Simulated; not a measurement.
**AlGaP2: Al vacancy**

What does an Al vacancy cost in AlGaP2, and how do its neighbours move? It is set in a cell of 16 host atoms, in the charges 0, -1, -2.

Method: DFT PBE, scalar-relativistic, plane waves, PAW.

3 further runs of the same task are left out: 1 that didn't finish, 2 set aside as unsound or not needed.

### 1 Starting point

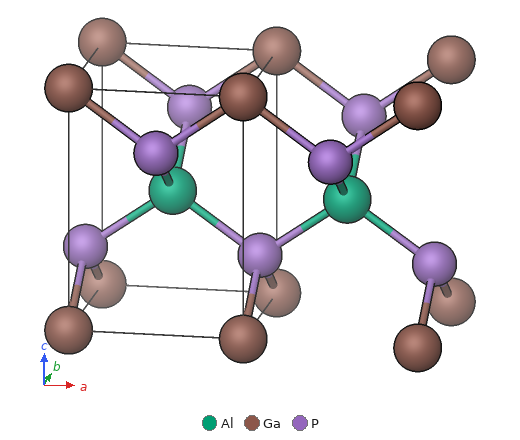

The starting structure, seen slightly off an axis (aluminium teal, gallium brown, phosphorus purple). 2×1×1 cells are drawn. Atoms on the faces are drawn again on the opposite ones.

Structure file:

```cif
data_structure
_symmetry_space_group_name_H-M 'P-4m2'
_symmetry_Int_Tables_number 115
_cell_length_a 3.8961
_cell_length_b 3.8961
_cell_length_c 5.5020
_cell_angle_alpha 90.000
_cell_angle_beta 90.000
_cell_angle_gamma 90.000
_cell_volume 83.52
loop_
_atom_site_label
_atom_site_type_symbol
_atom_site_symmetry_multiplicity
_atom_site_Wyckoff_symbol
_atom_site_fract_x
_atom_site_fract_y
_atom_site_fract_z
_atom_site_occupancy
Al1 Al 1 c 0.50000 0.50000 0.50000 1
Ga1 Ga 1 a 0.00000 0.00000 0.00000 1
P1 P 2 g 0.00000 0.50000 0.25116 1
```

It goes back to an entry of the Materials Project, which need not be the stable form.

This cell was relaxed beforehand with the same method: volume 20.88 Å³/atom, gap on the mesh 1.67 eV.

The host's static dielectric tensor, from an earlier linear-response run, has a mean of 11.60.

The perfect supercell (rows 1 1 -1; -1 1 1; 1 -1 1 in vectors of this cell) comes from an earlier run at this level (16 atoms, E(σ→0) -23320.2278 eV, gap 1.48 eV on its own mesh).

### 2 Setting up the defect

The atom at (0.500, 0.500, 0.500) of the supercell is taken out. The other atoms start on their ideal sites. Its neighbours are 4 P at 2.38 Å.

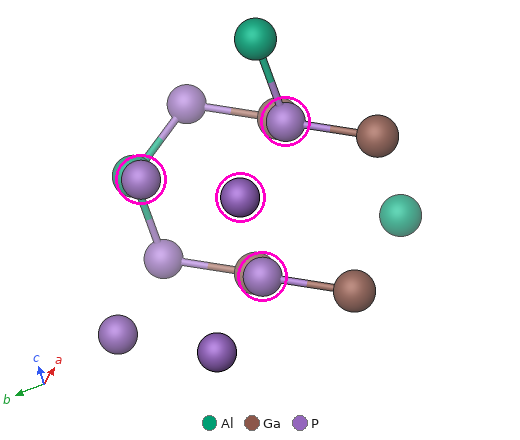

The defect cell at the start, seen from a free direction (aluminium teal, gallium brown, phosphorus purple). The magenta dot marks the empty site and its neighbours are ringed. Each atom of the cell is drawn once, in a box centred on the defect.

### 3 Charge state 0

The input, input.yaml:

```yaml
crystal:
  lattice:
    - [3.896075143, 3.896075143, -5.5019999376]
    - [-3.896075143, 3.896075143, 5.5019999376]
    - [3.896075143, -3.896075143, 5.5019999376]
  atoms:
    - { symbol: Al, position: [0.5, 0.0, 0.0] }
    - { symbol: Al, position: [0.0, 0.0, 0.5] }
    - { symbol: Al, position: [0.0, 0.5, 0.0] }
    - { symbol: Ga, position: [0.0, 0.5, 0.5] }
    - { symbol: Ga, position: [0.0, 0.0, 0.0] }
    - { symbol: Ga, position: [0.5, 0.0, 0.5] }
    - { symbol: Ga, position: [0.5, 0.5, 0.0] }
    - { symbol: P, position: [0.75, 0.3755782774, 0.6255782774], spin: 0.25 }
    - { symbol: P, position: [0.75, 0.8755782774, 0.1255782774] }
    - { symbol: P, position: [0.25, 0.8755782774, 0.6255782774] }
    - { symbol: P, position: [0.25, 0.3755782774, 0.1255782774], spin: 0.25 }
    - { symbol: P, position: [0.25, 0.3744217226, 0.6244217226], spin: 0.25 }
    - { symbol: P, position: [0.25, 0.8744217226, 0.1244217226] }
    - { symbol: P, position: [0.75, 0.8744217226, 0.6244217226], spin: 0.25 }
    - { symbol: P, position: [0.75, 0.3744217226, 0.1244217226] }
  host:
    lattice:
      - [3.896075143, 0.0, 0.0]
      - [0.0, 3.896075143, 0.0]
      - [0.0, 0.0, 5.5019999376]
    atoms:
      - { symbol: Al, position: [0.5, 0.5, 0.5] }
      - { symbol: Ga, position: [0.0, 0.0, 0.0] }
      - { symbol: P, position: [0.0, 0.5, 0.2511565549] }
      - { symbol: P, position: [0.5, 0.0, 0.7488434451] }
basis:
  ecutwfc: 420
  xc_grid: 2
kpoints:
  mp_grid: { grid: [1, 1, 1], shift: [0.0, 0.0, 0.0] }
hamiltonian:
  xc: pbe
scf:
  occupations: { method: gaussian, width: 0.01 }
output:
  forces: true
  stress: false
  eigenvalues: true
  populations: true
  charged_corrections:
    defect_position: [0.5, 0.5, 0.5]
    epsilon: [[11.5754, 0.0, 0.0], [0.0, 11.5754, 0.0], [0.0, 0.0, 11.6347]]
magnetization:
  spin_polarized: true
relax:
  adjacent_minimum: "off"
  f_tol: 0.025
  max_steps: 45
```

On the command line:

```console
$ dft run input.yaml --threads 4 --pin off --max-ram 10240MiB --backend cpu --events-out ev --progress --plain --runs-dir out
```

Log (excerpt; [...] marks lines left out):

```text
Warning: RAYON_NUM_THREADS=4 ignored (pool sized by the plan → 4); use --threads N
[...]
Pseudopotentials: kind: paw
Pseudopotential: Al, paw, valence charge 3, recommended cutoff 420 eV (normal), Al.paw
Pseudopotential: Ga, paw, valence charge 13, recommended cutoff 420 eV (normal), Ga.paw
Pseudopotential: P, paw, valence charge 5, recommended cutoff 420 eV (normal), P.paw
Functional definition: PBE
[...]
Crystal: 15 atoms, lattice volume = 334.068 Å³
Basis set: ecut = 420 eV, 6463 PW (Γ), exchange–correlation on 108×108×108 points (8 copies of the dense FFT grid, shifted against one another)
Bands: 66, of which v1, the nominal top of the filled ones, is band 51 counted from 1 (50 counted from 0)
[...]
relax step   1: F+E_penalty+E_count = -22780.97236648 eV  Δ(F+E_penalty+E_count) = +0.000e0 eV  max|allowed force component| = 6.746e-1 eV/Å  Δτ_max = 0.0000 Å  (10 SCF iters, dr2 threshold 1.56e-5 eV, accepted)
[...]
relax step   2: F+E_penalty+E_count = -22781.31470864 eV  Δ(F+E_penalty+E_count) = -3.423e-1 eV  max|allowed force component| = 2.136e-1 eV/Å  Δτ_max = 0.1642 Å  (7 SCF iters, dr2 threshold 2.84e-5 eV, accepted)
[...]
spin=Collinear: Resta preconditioning applied to the charge; magnetization (m = ρ↑ − ρ↓) channel mixes plain (no charge-response kernel on spin).
SCF iter   2: F=—  HF=-22781.354230 eV  |F-HF|=—  |Δ(HF+E_count)|=   1.02e-2  Δρ=1.71e-3 (↑1.67e-3 ↓1.71e-3)  dr2=3.86e-2  dr2_m=3.60e-3  M=3.000 μB ∫|m|=3.155 μB  β_m=0.54  ethr=1.09e-4  ⟨swp⟩=2.5  Hψ=196  notcnv=0  defer=15
```

### 4 More of the same log: Al vacancy (site c), charge +0, atoms relaxed at the host's cell

Output, continued:

```text
SCF iter   3: F=—  HF=-22781.355267 eV  |F-HF|=—  |Δ(HF+E_count)|=   1.04e-3  Δρ=3.91e-4 (↑3.26e-4 ↓3.91e-4)  dr2=6.44e-4  dr2_m=2.26e-4  M=3.000 μB ∫|m|=3.160 μB  β_m=0.77  ethr=3.83e-5  ⟨swp⟩=3.5  Hψ=200  notcnv=0  defer=15
SCF iter   4: F=—  HF=-22781.356335 eV  |F-HF|=—  |Δ(HF+E_count)|=   1.07e-3  Δρ=6.20e-5 (↑5.60e-5 ↓6.20e-5)  dr2=4.21e-5  dr2_m=6.62e-6  M=3.000 μB ∫|m|=3.162 μB  β_m=0.85  ethr=6.38e-7  ⟨swp⟩=3.0  Hψ=235  notcnv=0  defer=15
SCF iter   5: F=—  HF=-22781.356376 eV  |F-HF|=—  |Δ(HF+E_count)|=   4.15e-5  Δρ=2.19e-5 (↑2.19e-5 ↓2.19e-5)  dr2=5.48e-6  dr2_m=5.11e-7  M=3.000 μB ∫|m|=3.164 μB  β_m=0.87  ethr=4.17e-8  ⟨swp⟩=2.5  Hψ=220  notcnv=0  defer=15
SCF iter   6: F=—  HF=-22781.356382 eV  |F-HF|=—  |Δ(HF+E_count)|=   5.04e-6  Δρ=1.40e-5 (↑1.40e-5 ↓1.33e-5)  dr2=2.04e-6  dr2_m=4.81e-8  M=3.000 μB ∫|m|=3.164 μB  β_m=0.74  ethr=2.82e-9  ⟨swp⟩=12.0  Hψ=671  notcnv=0
SCF iter   7: F=-22781.356381 eV  HF=-22781.356381 eV  |F-HF|=2.16e-7  |Δ(HF+E_count)|=   7.05e-7  Δρ=3.40e-6 (↑3.10e-6 ↓3.40e-6)  dr2=2.99e-7  dr2_m=8.47e-9  M=3.000 μB ∫|m|=3.164 μB  ethr=2.02e-9  ⟨swp⟩=5.0  Hψ=505  notcnv=0
SCF 3 converged in 7 iterations: F = -22781.356381 eV  dr2 = 2.99e-7
relax step   3: F+E_penalty+E_count = -22781.35638104 eV  Δ(F+E_penalty+E_count) = -4.167e-2 eV  max|allowed force component| = 1.523e-1 eV/Å  Δτ_max = 0.0748 Å  (7 SCF iters, dr2 threshold 2.85e-6 eV, accepted)
[... 8 lines left out ...]
relax step   4: F+E_penalty+E_count = -22781.36297506 eV  Δ(F+E_penalty+E_count) = -6.594e-3 eV  max|allowed force component| = 1.253e-2 eV/Å  Δτ_max = 0.0118 Å  (5 SCF iters, dr2 threshold 2.32e-6 eV, accepted)
[... 7 lines left out ...]
relax step   5: F+E_penalty+E_count = -22781.36297522 eV  Δ(F+E_penalty+E_count) = -1.592e-7 eV  max|allowed force component| = 1.255e-2 eV/Å  Δτ_max = 0.0000 Å  (3 SCF iters, accepted)
SCF converged after 3 iterations
Magnetization: 3.0000 μB (52.0000 up, 49.0000 down)
Absolute magnetization: 3.1679 μB (∫|ρ↑−ρ↓|, with the PAW one-centre terms)
Spin contamination: 0.0140 ħ² per cell (⟨S²⟩ above its minimum at these occupations)
Per-site moments (μB) at R_I (Å): [(0.0012743893472475308, 0.9852066344266364), (-0.0019353163250260229, 0.9600632041454079), (-0.0019353163250260396, 0.9600632041454079), (-0.0035923109713658936, 0.9627859714005725), (-0.00359231097136618, 0.9627859714005725), (-0.003592310971366212, 0.9627859714005725), (-0.0035923109713661043, 0.9627859714005721), (0.387217792270787, 0.9600632041454085), (0.010830250403590043, 0.9686799886252556), (0.010830250403590098, 0.9686799886252556), (0.3872177922707866, 0.9600632041454079), (0.38721779227078607, 0.9600632041454079), (0.010830250403590067, 0.968679988625255), (0.38721779227078656, 0.9600632041454085), (0.010830250403590128, 0.9686799886252561)]
Free energy (F): -22781.362975 eV
Harris-Foulkes:  -22781.362975 eV  (|F-HF|=1.62e-8)
Internal energy: -22781.362975 eV  (E = F + TS)
E sigma→0 (E₀):  -22781.362975 eV
Fermi energy:    6.305584 eV
--- Per-component energies (eV) ---
  E_band       = -315.319439
  E_kinetic    = 1120.489836
  E_local      = -10799.189541  (includes V_loc(G=0)·N_el)
  E_nonlocal   = 2009.228127
  E_hartree    = 4948.160741
  E_xc         = -888.977896
  E_vxc        = -806.646014  (∫ρ·V_xc dr)
  E_paw        = -13923.928451  (= ΣΔE_a)
  E_vpaw       = -1735.519086  (= ΣTr[D̂ρ^β])
  E_aug_tail   = -0.000403  (compensation charges beyond the density's cutoff)
  E_ewald      = -5247.145389
  E_smearing   = -0.000000  (= −TS)
  E_closure    = -0.000000  (closes the sum)
  Σ components = -22781.362975   (vs F -22781.362975, Δ=0.00e0)
--- Forces (eV/Å), atoms counted from 1 ---
  atom   1  Al    -0.00000000     0.00000000     0.00000000
  atom   2  Al     0.00000000    -0.00000000    -0.00841961
  atom   3  Al     0.00000000    -0.00000000     0.00841961
  atom   4  Ga    -0.01254742     0.01254742    -0.00000000
  atom   5  Ga     0.01254742    -0.01254742     0.00000000
  atom   6  Ga    -0.01254742    -0.01254742     0.00000000
  atom   7  Ga     0.01254742     0.01254742     0.00000000
  atom   8  P      0.00220970     0.00000000    -0.00649587
  atom   9  P      0.00465000     0.00000000     0.00173419
  atom  10  P     -0.00465000     0.00000000     0.00173419
  atom  11  P     -0.00220970     0.00000000    -0.00649587
  atom  12  P      0.00000000    -0.00220970     0.00649587
  atom  13  P     -0.00000000    -0.00465000    -0.00173419
  atom  14  P      0.00000000     0.00220970     0.00649587
  atom  15  P     -0.00000000     0.00465000    -0.00173419
  max |Σ_I F_I| component: 3.47e-18 eV/Å
--- Band table (eV) ---
[... 2 lines left out ...]
--- Relaxed structure (5 steps of the walk, 5 accepted, 0 SCFs on fresh bases) ---
  F+E_penalty+E_count = -22781.36297522 eV   max|allowed force component| = 1.255e-2 eV/Å
  atoms:
    - { symbol: Al, position: [0.49999999999999994, 2.7755575615628914e-17, 2.7755575615628914e-17] }
    - { symbol: Al, position: [0.0, -0.0005398838575712828, 0.4994601161424287] }
    - { symbol: Al, position: [0.0, 0.5005398838575712, 0.0005398838575712273] }
    - { symbol: Ga, position: [4.336808689942018e-19, 0.5024642511351738, 0.497535748864826] }
    - { symbol: Ga, position: [0.0, -0.0024642511351738988, 0.0024642511351738988] }
    - { symbol: Ga, position: [0.49507149772965214, -0.0024642511351738996, 0.49753574886482604] }
    - { symbol: Ga, position: [0.5049285022703477, 0.5024642511351738, 0.0024642511351738988] }
    - { symbol: P, position: [0.7735096528754807, 0.36265282206475147, 0.6361624749402324] }
    - { symbol: P, position: [0.752861943018088, 0.8773299661089591, 0.1301919091270473] }
    - { symbol: P, position: [0.24713805698191177, 0.8773299661089591, 0.624468023090871] }
    - { symbol: P, position: [0.22649034712451913, 0.3626528220647515, 0.08914316918927055] }
    - { symbol: P, position: [0.22649034712451904, 0.36383752505976746, 0.6373471779352483] }
    - { symbol: P, position: [0.2471380569819118, 0.8698080908729524, 0.12267003389104073] }
    - { symbol: P, position: [0.7735096528754807, 0.910856830810729, 0.6373471779352483] }
    - { symbol: P, position: [0.7528619430180881, 0.37553197690912893, 0.12267003389104084] }
--- Löwdin populations: 15 sites ---
  site symbol       q [e]    m [muB]
     0     Al      2.4020     0.0074
     1     Al      2.4285    -0.0283
     2     Al      2.4285    -0.0283
     3     Ga     12.8116    -0.0384
     4     Ga     12.8116    -0.0384
     5     Ga     12.8116    -0.0384
     6     Ga     12.8116    -0.0384
     7      P      5.1566     0.7719
     8      P      5.3459     0.0250
     9      P      5.3459     0.0250
    10      P      5.1566     0.7719
    11      P      5.1566     0.7719
    12      P      5.3459     0.0250
    13      P      5.1566     0.7719
    14      P      5.3459     0.0250
  spilling = 0.004797 (of n_electrons = 101.000000)
```

Wall time 22 s (4 threads of Intel Xeon at 2.50GHz (Skylake/Cascade Lake), shared host); peak memory 0.58 GiB.

The steps of the relaxation:

```tsv
step	energy from step 1 (eV/cell)	largest force component (eV/Å)
1	0.0000	0.6746
2	-0.3423	0.2136
3	-0.3840	0.1523
4	-0.3906	0.0125
5	-0.3906	0.0125
```

Step 1 is the start. Step 5 solves the same geometry again.

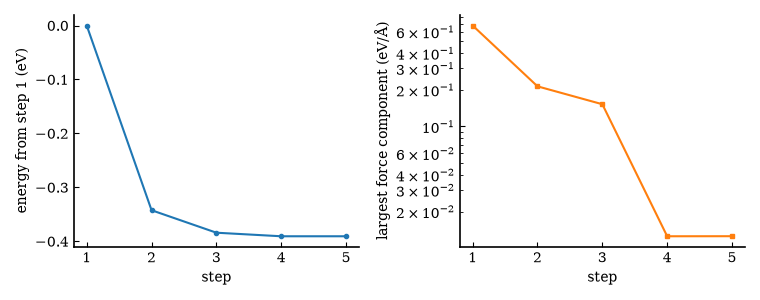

How energy and force went from step to step.

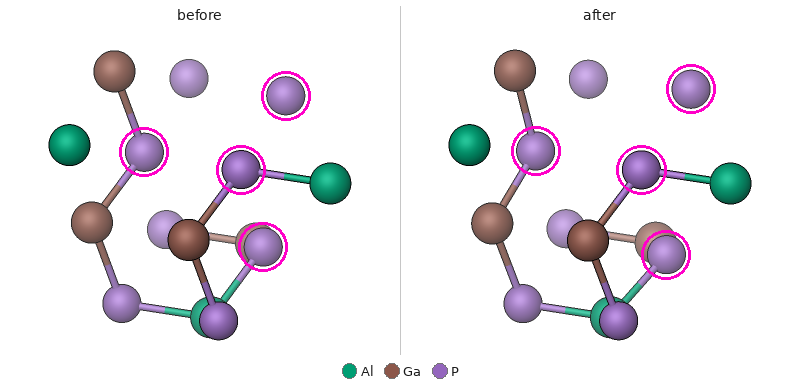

The structure before (left) and after (right), drawn at the same scale. Each atom of the cell is drawn once, at one copy chosen for all pictures, so bonds across the cell's faces may be missing.

The largest move, 0.23 Å, is shared by several atoms, P12 among them.

Total moment 3.00 μB. The largest moments inside atomic spheres (μB): P8 (0.39), P11 (0.39), P14 (0.39), P12 (0.39).

(Continued in part 2 of 4.)
